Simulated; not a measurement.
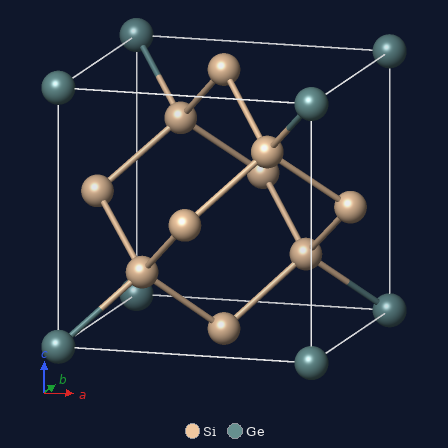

System: Si₇Ge, space group P-43m (No. 215). The picture shows the cell.

The given structure:
```yaml
crystal:
  lattice:
    - [5.46540, 0.00000, 0.00000]
    - [0.00000, 5.46540, 0.00000]
    - [0.00000, 0.00000, 5.46540]
  atoms:
    - { symbol: Si, position: [0.25262, 0.25262, 0.25262] }
    - { symbol: Si, position: [0.00000, 0.50000, 0.50000] }
    - { symbol: Si, position: [0.50000, 0.50000, 0.00000] }
    - { symbol: Si, position: [0.50000, 0.00000, 0.50000] }
    - { symbol: Si, position: [0.74738, 0.25262, 0.74738] }
    - { symbol: Si, position: [0.74738, 0.74738, 0.25262] }
    - { symbol: Si, position: [0.25262, 0.74738, 0.74738] }
    - { symbol: Ge, position: [0.00000, 0.00000, 0.00000] }
```

Calculation: one atom of a crystal moved along a line, all else fixed, by plane-wave density functional theory with PAW datasets, free energies less that of the undisturbed cell; scalar-relativistic. Level: PBEsol, no spin polarisation.

wave cutoff 420 eV; k mesh 6×6×6; occupations Gaussian; smearing width 0.03 eV; k shift (0, 0, 0) (mesh steps); start as given; moved atom 8; direction (0.5774, 0.5774, 0.5774) (Cartesian unit vector).

Predict the energy change against displacement. The displacement takes the values −0.450, −0.300, −0.150, 0.000, 0.075, 0.150, 0.225, 0.300, 0.375, 0.450 Å.

The energy rises on both sides of the starting structure, which is therefore the lowest of these points. The energy change is 0.80 eV/cell at displacement −0.450 Å and 1.98 eV/cell at 0.450 Å; the lowest computed point is at displacement 0.000 Å (0.00 eV/cell), and no other minimum shows. The harmonic force constant k (E = k x²/2 near the start) is 12.5 eV/Å².

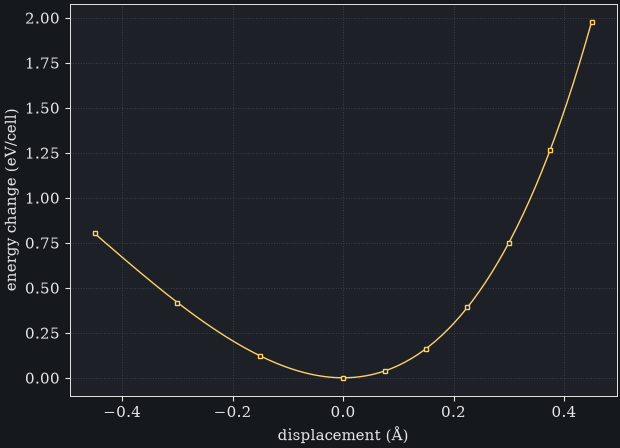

Note: reference crystal is not relaxed.

Run times: 10 of the runs behind this (PBEsol single point; inputs of 8 atoms) took 4.2 to 12 s of wall time each (median 8.9 s), on 2 threads of Arm Neoverse V1 or Arm Neoverse V2. Launch command: `dft run input.yaml --threads 2 --pin off --max-ram 5120MiB --backend cpu --events-out ev --progress --plain --runs-dir out`. The hosts were shared with other jobs. The program was a development build.
